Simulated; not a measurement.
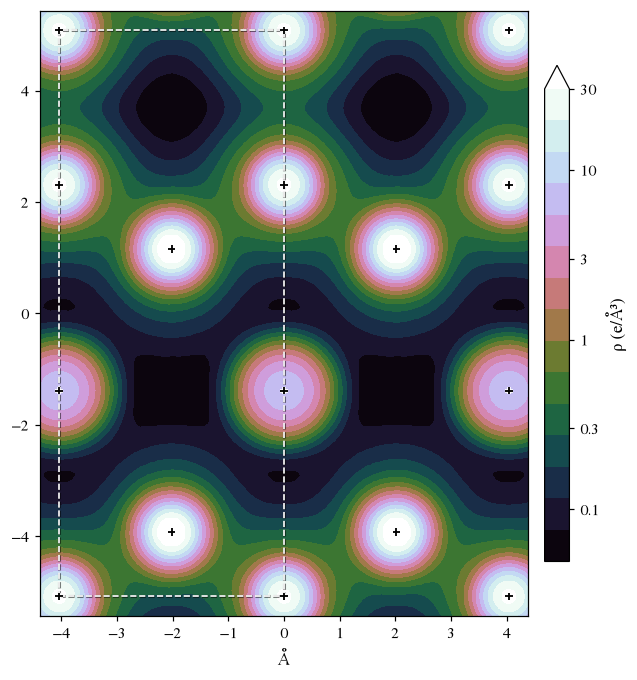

The valence electron density on a plane through atoms (crosses mark nuclei in the plane).

The calculation used Kohn-Sham DFT of a periodic cell, PBEsol, built-in PAW.

Candidates:
A. Al, a = 3.18 Å, b = 4.46 Å, c = 4.55 Å, α = 90.00°, β = 90.00°, γ = 90.00°. Space group Fmmm; a structure from a database of computed crystals, not necessarily the ambient phase; computed pressure about 3 GPa in this cell.
B. CaCo$_{2}$As$_{2}$, a = 4.04 Å, b = 4.04 Å, c = 10.16 Å, α = 90.00°, β = 90.00°, γ = 90.00°. Space group I4/mmm; a structure from a database of computed crystals, not necessarily the ambient phase; computed pressure about −5 GPa in this cell; spin-polarised.
C. Cu, a = 2.44 Å, b = 7.95 Å, c = 2.48 Å, α = 90.00°, β = 90.00°, γ = 90.00°. Space group Cmcm; a structure from a database of computed crystals, not necessarily the ambient phase.

Which candidate gave the map?

Answer. Candidate B: CaCo$_{2}$As$_{2}$ on the (010) plane of the conventional cell, which holds As, Co and Ca. Co–As (2.32 Å): ρ at the midpoint is about 0.53 e/Å³. Ca–Co (3.24 Å): ρ is about 0.11 e/Å³ halfway.

Wall times: PBEsol band structure, 1.2 s on 2 threads; PBEsol single point (2 runs, 2 to 5 atoms), 6 to 40 s each on 1 to 2 threads. They ran on Arm Neoverse V2 or Intel Xeon at 2.3 GHz. Each time covers all that its run computed. The hosts were shared with other jobs. The program was a development build.
